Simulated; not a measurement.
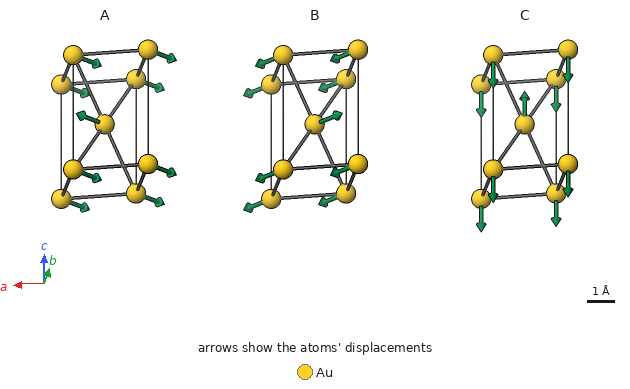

Three modes of crystalline Au at the zone centre of a doubled cell, in no order. Displacements are drawn as green arrows; their common scale and sign are arbitrary. Style: ball-and-stick. Shown: the cell of the calculation, from a free direction.

Theory: DFT r2SCAN, scalar-relativistic, plane waves, PAW. (plane-wave cutoff 500 eV; k-point mesh 22 × 22 × 14; occupations gaussian; smearing width 0.15 eV; no spin polarisation)

### Order them from the lowest to the highest frequency (imaginary ones first).

B (4 cm⁻¹), A (84 cm⁻¹), C (144 cm⁻¹). B, non-degenerate: All motion is along [1 −1 0] of the drawn cell; atoms of one kind move against one another, with no net shift of their sublattice. A, non-degenerate: All motion is along [1 1 0] of the drawn cell; atoms of one kind move against one another, with no net shift of their sublattice. C, non-degenerate: All motion is along c of the drawn cell; atoms of one kind move against one another, with no net shift of their sublattice. The crystal is metallic in this run.

The r2SCAN phonon run behind this took 3.3 min of wall time on 2 threads of Intel Xeon at 2.7 GHz, with a peak memory of 2.3 GiB. Command: `dft run input.yaml --threads 2 --pin off --max-ram 5120MiB --backend cpu --events-out ev --progress --plain --runs-dir out`. The host was shared with other jobs. The program was a development build.
